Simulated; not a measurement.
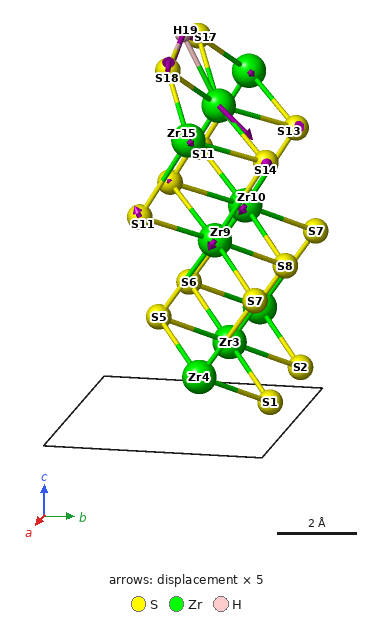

This is a constrained relaxation of a slab of composition Zr$_{6}$HS$_{12}$ (cut from the P-3m1 phase). The starting structure is drawn; purple arrows show the displacements, magnified 5 times.

The picture is a ball-and-stick view of the cell of the calculation, outlined in the plane, without the vacuum (origin shifted), seen slightly off an axis.

Case: H put at a bridge S-S site. The slab is the (1 0 0) face of ZrS2 with H on it. 8 atoms are held fixed.

Theory: DFT PBE+D3(BJ), scalar-relativistic, plane waves, PAW. Settings: plane-wave cutoff 420 eV; k-point mesh 4 × 5 × 1; occupations gaussian; smearing width 0.05 eV; collinear spin; dipole correction; atoms relaxed in a fixed cell; force threshold 0.03 eV/Å; at most 70 steps.

Q: What did the optimiser do to the structure, and how much energy did it gain?

A: The H atom moves most: 0.28 Å at 20° to the normal (−c side). By element the largest moves are H 0.28 Å, Zr 0.25 Å, S 0.13 Å. The cell doesn't change. Among the contacts that change: H–S 1.885 → 1.707 Å, S–Zr 2.443 → 2.593 Å, S–Zr 2.443 → 2.564 Å, Zr–Zr 3.591 → 3.483 Å. Bond angles that change, for instance: S–Zr–H 121.7° → 107.7°, S–Zr–S 96.1° → 82.8°, S–Zr–S 87.7° → 97.0°. Over 6 geometry steps the energy falls by 0.607 eV per cell of the calculation. The largest force component left free by the constraints goes from 1.8 to 0.0079 eV/Å. The program noted that the starting moments weren't kept. The run took 16 min on 4 threads of Intel(R) Xeon(R) Processor @ 2.50GHz (Skylake/Cascade Lake), on a shared host, peak memory 3.1 GiB.

Limits of the set-up: the periodic images lie only 5.7 Å apart, so the values are limited by the cell's size.
